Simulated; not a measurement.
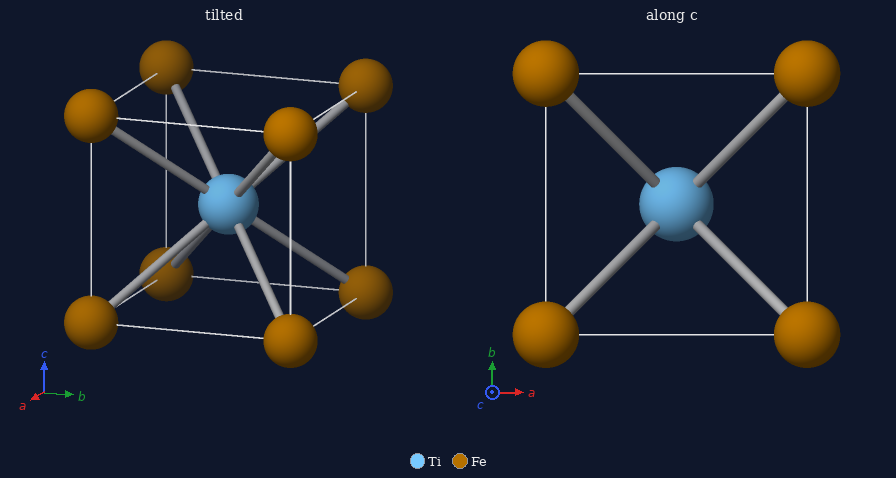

The figure gives a ball-and-stick picture of the atoms, viewed slightly off an axis and along the c axis. Lines trace the edges of the conventional unit cell.

Lattice: a = 2.92 Å, b = 2.92 Å, c = 2.92 Å, α = 90.00°, β = 90.00°, γ = 90.00°.

### Work out the formula from the picture.

TiFe. The cell holds 1 Ti, 1 Fe, counting shared atoms by their share.

### Determine the space group.

Pm-3m (No. 221), with Ti on 1b and Fe on 1a.

### How far does the bonding extend?

The bonds build a three-dimensional framework.

Starting structure: a structure as deposited in the Crystallography Open Database. Earlier steps of the study, as a rule a relaxation of our own, may have changed the cell and positions, so they can lie some per cent off the listed ones. It went into a calculation with the program.

Run time: a run of the PBEsol single point behind this (2 atoms in its input) took 5 s of wall time on one thread of Arm Neoverse V1, with a peak memory of 0.37 GiB. The host was shared, so the time is rough. The program was a development build.
